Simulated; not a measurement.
# Run report: Ta16H, geometry relaxation (part 2 of 2)

The same run, continued: Ta16H (defect cell, 17 atoms in the cell); DFT PBE, scalar-relativistic, plane waves, PAW, no spin polarisation; cutoff 420 eV, 4×4×4 k-mesh, Gaussian smearing of 0.1 eV. The structure derives from a Materials Project entry. It belongs to a series of runs on one base structure; here: H interstitial, charge +0, atoms relaxed.

Geometry of the input (Å; fractional positions):
```
6.6381  0.0000  0.0000
0.0000  6.6381  0.0000
0.0000  0.0000  6.6381
Ta 0.0000  0.0000  0.0000
Ta 0.5000  0.0000  0.0000
Ta 0.0000  0.5000  0.0000
Ta 0.0000  0.0000  0.5000
Ta 0.2500  0.2500  0.2500
Ta 0.5000  0.5000  0.0000
Ta 0.5000  0.0000  0.5000
Ta 0.7500  0.2500  0.2500
Ta 0.0000  0.5000  0.5000
Ta 0.2500  0.7500  0.2500
Ta 0.2500  0.2500  0.7500
Ta 0.5000  0.5000  0.5000
Ta 0.7500  0.7500  0.2500
Ta 0.7500  0.2500  0.7500
Ta 0.2500  0.7500  0.7500
Ta 0.7500  0.7500  0.7500
H  0.2460  0.1246  0.0299
```

### Output, continued
```
  k-point 1: bands = ["-48.7249", "-48.6986", "-48.6761", "-48.6695", "-48.6554", "-48.6509", "-48.6402", "-48.6368", "-48.6260", "-48.6243", "-48.6102", "-48.6008", "-48.5680", "-48.5495", "-48.5429", "-48.5195", "-15.7734", "-15.7316", "-15.7237", "-15.7100", "-15.6699", "-15.6583", "-15.6178", "-15.5909", "-15.5889", "-15.5705", "-15.5334", "-15.5181", "-15.4869", "-15.4757", "-15.4330", "-15.3480", "-15.3234", "-15.2809", "-15.2324", "-15.1917", "-15.1806", "-15.1654", "-15.1584", "-15.1304", "-15.1244", "-15.1134", "-15.1079", "-15.0618", "-15.0359", "-15.0151", "-15.0069", "-14.9675", "-14.9521", "-14.9441", "-14.9167", "-14.9068", "-14.8745", "-14.8426", "-14.8361", "-14.8196", "-14.8040", "-14.7960", "-14.7839", "-14.7733", "-14.7485", "-14.7375", "-14.7316", "-14.7146", "10.4137", "11.9406", "12.9646", "14.1455", "14.1586", "14.1913", "14.4319", "14.7052", "14.7420", "14.8952", "15.0363", "15.1691", "15.1829", "15.2435", "15.5530", "15.7959", "15.8479", "15.9538", "16.5243", "16.7206", "16.8543", "16.8659", "16.9657", "17.0819", "17.1919", "17.2295", "17.4123", "17.4989", "17.5577", "17.6204", "17.7660", "17.9382", "18.0628", "18.1292", "18.1630", "18.2420", "18.3468", "18.3910", "18.4735", "18.5312", "18.5956", "18.6514", "18.6899", "18.7339", "18.8221", "18.8496", "19.8890", "20.1534", "20.1840", "20.5122", "20.5367", "20.6130", "20.6771", "20.7380", "21.0809", "21.1168", "21.1869", "21.3341", "21.4601", "21.7870", "21.8393", "22.2299"]
  k-point 2: bands = ["-48.7249", "-48.6986", "-48.6761", "-48.6695", "-48.6554", "-48.6509", "-48.6402", "-48.6368", "-48.6260", "-48.6243", "-48.6102", "-48.6008", "-48.5680", "-48.5495", "-48.5429", "-48.5195", "-15.7734", "-15.7316", "-15.7237", "-15.7100", "-15.6699", "-15.6583", "-15.6178", "-15.5909", "-15.5889", "-15.5705", "-15.5334", "-15.5181", "-15.4869", "-15.4757", "-15.4330", "-15.3480", "-15.3234", "-15.2808", "-15.2324", "-15.1917", "-15.1806", "-15.1654", "-15.1584", "-15.1304", "-15.1244", "-15.1134", "-15.1079", "-15.0618", "-15.0359", "-15.0151", "-15.0069", "-14.9675", "-14.9521", "-14.9441", "-14.9167", "-14.9068", "-14.8745", "-14.8426", "-14.8361", "-14.8197", "-14.8040", "-14.7960", "-14.7839", "-14.7733", "-14.7485", "-14.7375", "-14.7316", "-14.7146", "10.4137", "11.9406", "12.9646", "14.1455", "14.1586", "14.1913", "14.4319", "14.7052", "14.7420", "14.8952", "15.0362", "15.1691", "15.1830", "15.2436", "15.5530", "15.7959", "15.8479", "15.9538", "16.5243", "16.7206", "16.8543", "16.8659", "16.9656", "17.0819", "17.1919", "17.2295", "17.4123", "17.4989", "17.5577", "17.6204", "17.7661", "17.9382", "18.0627", "18.1292", "18.1631", "18.2420", "18.3468", "18.3910", "18.4736", "18.5312", "18.5956", "18.6513", "18.6899", "18.7339", "18.8222", "18.8496", "19.8890", "20.1534", "20.1840", "20.5122", "20.5367", "20.6130", "20.6771", "20.7380", "21.0810", "21.1168", "21.1869", "21.3341", "21.4602", "21.7869", "21.8393", "22.2299"]
  k-point 31: bands = ["-48.7250", "-48.6985", "-48.6762", "-48.6695", "-48.6553", "-48.6508", "-48.6402", "-48.6368", "-48.6260", "-48.6243", "-48.6103", "-48.6008", "-48.5680", "-48.5497", "-48.5428", "-48.5195", "-15.7734", "-15.7316", "-15.7237", "-15.7100", "-15.6699", "-15.6583", "-15.6179", "-15.5909", "-15.5888", "-15.5705", "-15.5333", "-15.5181", "-15.4869", "-15.4757", "-15.4330", "-15.3480", "-15.3233", "-15.2807", "-15.2326", "-15.1916", "-15.1805", "-15.1653", "-15.1585", "-15.1304", "-15.1244", "-15.1135", "-15.1080", "-15.0617", "-15.0360", "-15.0151", "-15.0069", "-14.9674", "-14.9521", "-14.9441", "-14.9167", "-14.9067", "-14.8745", "-14.8426", "-14.8361", "-14.8196", "-14.8039", "-14.7960", "-14.7840", "-14.7733", "-14.7485", "-14.7375", "-14.7316", "-14.7146", "10.4141", "11.9408", "12.9645", "14.1455", "14.1586", "14.1913", "14.4316", "14.7052", "14.7418", "14.8952", "15.0366", "15.1690", "15.1830", "15.2435", "15.5526", "15.7960", "15.8478", "15.9538", "16.5236", "16.7208", "16.8542", "16.8656", "16.9653", "17.0819", "17.1920", "17.2294", "17.4121", "17.4988", "17.5578", "17.6207", "17.7661", "17.9382", "18.0625", "18.1293", "18.1629", "18.2420", "18.3467", "18.3909", "18.4739", "18.5308", "18.5959", "18.6516", "18.6900", "18.7342", "18.8219", "18.8496", "19.8890", "20.1536", "20.1840", "20.5122", "20.5368", "20.6129", "20.6772", "20.7380", "21.0810", "21.1168", "21.1870", "21.3342", "21.4601", "21.7870", "21.8393", "22.2298"]
--- Relaxed structure (5 steps of the walk, 5 accepted, 0 SCFs on fresh bases) ---
  F+E_penalty+E_count = -158932.34989251 eV   max|allowed force component| = 1.053e-2 eV/Å
  atoms:
    - { symbol: Ta, position: [-0.008196194915758247, -0.005174903583096756, 0.0017765300433966748] }
    - { symbol: Ta, position: [0.507715616274989, -0.005161022907208028, 0.0017733328597767555] }
    - { symbol: Ta, position: [-0.000868802209113602, 0.5016811558504444, 0.0017512908911523808] }
    - { symbol: Ta, position: [0.0008630719977432922, 0.0005065844778150407, 0.5017435651148447] }
    - { symbol: Ta, position: [0.2497601827712566, 0.25514559155809624, 0.259667773752003] }
    - { symbol: Ta, position: [0.500402687290464, 0.5016789320557993, 0.0017483714932915318] }
    - { symbol: Ta, position: [0.49866728688012274, 0.0005093101041454021, 0.5017424737623294] }
    - { symbol: Ta, position: [0.7497721285675722, 0.24949556202486756, 0.25066383779214424] }
    - { symbol: Ta, position: [-0.0010048620832266797, 0.5008846966366107, 0.5017595986020329] }
    - { symbol: Ta, position: [0.249766649849648, 0.7482396598314219, 0.25246281462085246] }
    - { symbol: Ta, position: [0.24976732722337056, 0.25511364599241615, 0.7438474262266682] }
    - { symbol: Ta, position: [0.5005438998199653, 0.500881646631222, 0.5017555498003488] }
    - { symbol: Ta, position: [0.7497640030354698, 0.7491200009616962, 0.2525187688396724] }
    - { symbol: Ta, position: [0.7497716155384432, 0.24947791358613275, 0.7528702318564985] }
    - { symbol: Ta, position: [0.24976925550410287, 0.748260663643302, 0.7510499720744357] }
    - { symbol: Ta, position: [0.7497693604247122, 0.749131736235751, 0.7509585110064386] }
    - { symbol: H, position: [0.24975827903023864, 0.1247841235005842, 0.0017876749641132757] }
```

### Trajectory as extended XYZ (Å, eV, eV/Å), 5 frames, from step=1 to step=5
```
17
Lattice="6.6381 0.0000 0.0000 0.0000 6.6381 0.0000 0.0000 0.0000 6.6381" Properties=species:S:1:pos:R:3:forces:R:3 step=1 energy=-158931.99984
Ta    0.0000    0.0000    0.0000   -1.0851  -0.5802  -0.0647
Ta    3.3191    0.0000    0.0000    0.8569  -0.4584  -0.0451
Ta    0.0000    3.3191    0.0000   -0.1112   0.1739  -0.0250
Ta    0.0000    0.0000    3.3191    0.0061  -0.0102   0.0096
Ta    1.6595    1.6595    1.6595    0.0311   1.4613   2.4726
Ta    3.3191    3.3191    0.0000    0.0984   0.1562  -0.0232
Ta    3.3191    0.0000    3.3191   -0.0099  -0.0069   0.0080
Ta    4.9786    1.6595    1.6595   -0.0022   0.0231   0.0047
Ta    0.0000    3.3191    3.3191    0.0168   0.0136   0.0357
Ta    1.6595    4.9786    1.6595    0.0047  -0.2363   0.1549
Ta    1.6595    1.6595    4.9786    0.0035   0.2803  -0.4405
Ta    3.3191    3.3191    3.3191   -0.0139   0.0177   0.0375
Ta    4.9786    4.9786    1.6595   -0.0040   0.0057  -0.0386
Ta    4.9786    1.6595    4.9786   -0.0007  -0.0038   0.0196
Ta    1.6595    4.9786    4.9786    0.0028  -0.1098  -0.0653
Ta    4.9786    4.9786    4.9786   -0.0061  -0.0264   0.0141
H     1.6331    0.8269    0.1983    0.2127  -0.6998  -2.0544
17
Lattice="6.6381 0.0000 0.0000 0.0000 6.6381 0.0000 0.0000 0.0000 6.6381" Properties=species:S:1:pos:R:3:forces:R:3 step=2 energy=-158932.05670
Ta   -0.1295   -0.0831   -0.0003    1.0985   0.6296   0.1298
Ta    3.4475   -0.0799    0.0009   -1.1592   0.6411   0.1227
Ta   -0.0377    3.3734   -0.0075    0.3834  -0.4654   0.1283
Ta    0.0020   -0.0039    3.3218    0.2157   0.2002  -0.0320
Ta    1.6606    1.7494    1.7568   -0.0257  -0.4670  -0.4461
Ta    3.3511    3.3665   -0.0070   -0.3437  -0.4090   0.1247
Ta    3.3144   -0.0015    3.3215   -0.1955   0.1774  -0.0284
Ta    4.9780    1.6796    1.6720    0.0071  -0.2683  -0.2569
Ta   -0.0266    3.3356    3.3463    0.2982  -0.1799  -0.1540
Ta    1.6608    4.9064    1.7105   -0.0204   0.5996  -0.4259
Ta    1.6592    1.7274    4.8849   -0.0177  -0.6183   0.9961
Ta    3.3452    3.3357    3.3471   -0.3180  -0.1982  -0.1623
Ta    4.9752    4.9602    1.6953    0.0181   0.1048  -0.1997
Ta    4.9782    1.6596    4.9855    0.0042  -0.0901   0.1113
Ta    1.6603    4.9575    4.9686   -0.0171   0.1934   0.1503
Ta    4.9743    4.9605    4.9459    0.0273   0.2473   0.3613
H     1.6489    0.8124    0.0846    0.0449  -0.0971  -0.4190
17
Lattice="6.6381 0.0000 0.0000 0.0000 6.6381 0.0000 0.0000 0.0000 6.6381" Properties=species:S:1:pos:R:3:forces:R:3 step=3 energy=-158932.34227
Ta   -0.0557   -0.0249    0.0064   -0.0609  -0.0946   0.0438
Ta    3.3719   -0.0238    0.0066    0.0402  -0.0929   0.0421
Ta   -0.0043    3.3311    0.0078    0.0037  -0.0143   0.0250
Ta    0.0005   -0.0013    3.3291    0.0381   0.0261  -0.0204
Ta    1.6589    1.6889    1.7153   -0.0089   0.1108   0.2083
Ta    3.3198    3.3297    0.0080    0.0037  -0.0015   0.0227
Ta    3.3159   -0.0013    3.3291   -0.0369   0.0260  -0.0192
Ta    4.9771    1.6650    1.6694    0.0040  -0.0390  -0.0446
Ta   -0.0006    3.3281    3.3338   -0.0291  -0.0291  -0.0424
Ta    1.6586    4.9624    1.6769   -0.0049   0.0628  -0.0304
Ta    1.6585    1.6807    4.9421   -0.0059   0.0706  -0.0038
Ta    3.3173    3.3288    3.3342    0.0250  -0.0373  -0.0455
Ta    4.9767    4.9743    1.6655    0.0048  -0.0103   0.0826
Ta    4.9772    1.6641    4.9883    0.0024  -0.0339   0.0360
Ta    1.6583    4.9718    4.9863   -0.0026  -0.0175  -0.0146
Ta    4.9764    4.9693    4.9900    0.0079   0.0488  -0.0528
H     1.6553    0.8126    0.0382    0.0193   0.0253  -0.1867
17
Lattice="6.6381 0.0000 0.0000 0.0000 6.6381 0.0000 0.0000 0.0000 6.6381" Properties=species:S:1:pos:R:3:forces:R:3 step=4 energy=-158932.34989
Ta   -0.0544   -0.0344    0.0118    0.0011  -0.0015  -0.0014
Ta    3.3703   -0.0343    0.0118   -0.0001  -0.0024  -0.0012
Ta   -0.0058    3.3302    0.0116   -0.0039   0.0005  -0.0004
Ta    0.0057    0.0034    3.3306    0.0004  -0.0105   0.0008
Ta    1.6579    1.6937    1.7237    0.0004  -0.0003  -0.0006
Ta    3.3217    3.3302    0.0116    0.0039   0.0005  -0.0002
Ta    3.3102    0.0034    3.3306   -0.0002  -0.0105   0.0008
Ta    4.9771    1.6562    1.6639   -0.0005   0.0100  -0.0009
Ta   -0.0067    3.3249    3.3307    0.0001  -0.0008   0.0004
Ta    1.6580    4.9669    1.6759    0.0001   0.0031  -0.0007
Ta    1.6580    1.6935    4.9378    0.0000   0.0010   0.0020
Ta    3.3227    3.3249    3.3307   -0.0003  -0.0006   0.0006
Ta    4.9770    4.9728    1.6763   -0.0001  -0.0023   0.0004
Ta    4.9771    1.6561    4.9976   -0.0004   0.0106  -0.0008
Ta    1.6580    4.9670    4.9856   -0.0001   0.0020   0.0002
Ta    4.9771    4.9728    4.9850   -0.0004  -0.0024   0.0025
H     1.6579    0.8283    0.0119   -0.0001   0.0036  -0.0012
17
Lattice="6.6381 0.0000 0.0000 0.0000 6.6381 0.0000 0.0000 0.0000 6.6381" Properties=species:S:1:pos:R:3:forces:R:3 step=5 energy=-158932.34989
Ta   -0.0544   -0.0344    0.0118    0.0012  -0.0014  -0.0014
Ta    3.3703   -0.0343    0.0118   -0.0002  -0.0023  -0.0012
Ta   -0.0058    3.3302    0.0116   -0.0038   0.0005  -0.0003
Ta    0.0057    0.0034    3.3306    0.0004  -0.0105   0.0007
Ta    1.6579    1.6937    1.7237    0.0004  -0.0003  -0.0006
Ta    3.3217    3.3302    0.0116    0.0038   0.0004  -0.0001
Ta    3.3102    0.0034    3.3306   -0.0002  -0.0105   0.0007
Ta    4.9771    1.6562    1.6639   -0.0004   0.0100  -0.0008
Ta   -0.0067    3.3249    3.3307    0.0001  -0.0008   0.0003
Ta    1.6580    4.9669    1.6759    0.0001   0.0030  -0.0005
Ta    1.6580    1.6935    4.9378    0.0000   0.0009   0.0019
Ta    3.3227    3.3249    3.3307   -0.0003  -0.0006   0.0005
Ta    4.9770    4.9728    1.6763   -0.0001  -0.0023   0.0005
Ta    4.9771    1.6561    4.9976   -0.0003   0.0105  -0.0009
Ta    1.6580    4.9670    4.9856   -0.0001   0.0021   0.0000
Ta    4.9771    4.9728    4.9850   -0.0004  -0.0024   0.0022
H     1.6579    0.8283    0.0119   -0.0001   0.0037  -0.0011
```

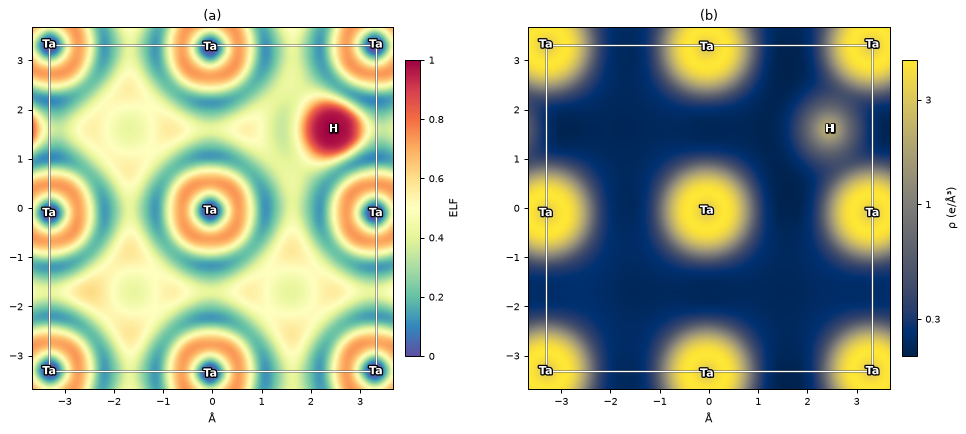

(a) ELF; (b) valence pseudo-density on the (100) plane of the calculation cell. The section cuts through Ta and H sites. Ta–H (1.92 Å): the density is about 0.77 e/Å³ at the midpoint, with its minimum of 0.45 e/Å³ about 1.2 Å from Ta; the ELF climbs to about 1 towards the hydrogen, as it does in any bond to H. Away from the nuclei the density in this plane falls to 0.2 e/Å³ at its lowest. The strong features right at Ta lie inside the PAW spheres (semicore, d or f shells) and say nothing about bonding. The plotted fields are those of the smooth pseudo-waves, so they aren't physical inside the PAW spheres.

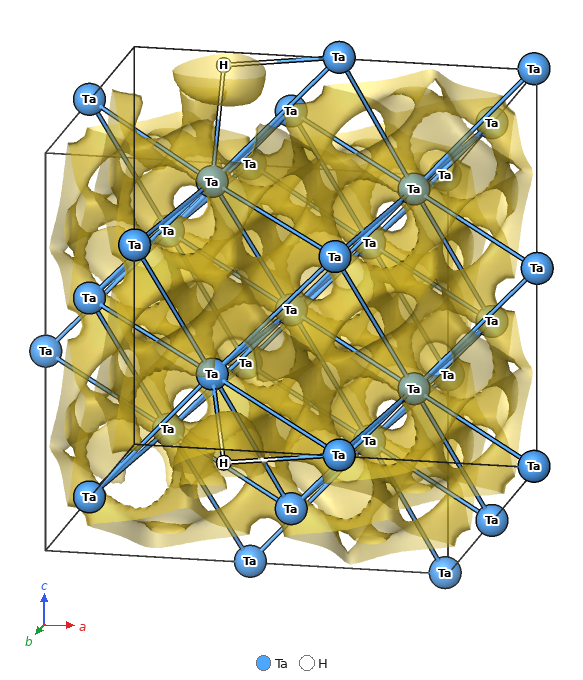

Isosurface of the electron localisation function at 0.45 (yellow), seen at an oblique angle. Core shells and regions of very low density are left out. Sticks mark near contacts. The outline is the calculation cell. The ELF exceeds this value in one joined region spread over several atoms (H, Ta) and one network that runs through the whole crystal, counted in one cell of 17 atoms.  Values along some short contacts: Ta–H (1.92 Å): the ELF climbs to about 1 towards the hydrogen. Ta–Ta (2.83 Å): the ELF is about 0.30 at the midpoint; no localised pair between them.

### Results in brief

```csv
quantity,value
outcome,converged
electrons treated,209
free energy,−158932.3499 eV
Fermi energy,18.383 eV
gap on the k-point mesh,none (metallic)
final volume,292.51 Å³
largest force (length of the vector) at the end,0.011 eV/Å
wall time,4.4 min (CPU time 17 min)
peak memory,1.5 GiB
```

### Remarks

Spin–orbit coupling is left out, which matters for Ta.

Hardware used: 4 threads of Arm Neoverse V1. The host was shared, and the program was a development build.
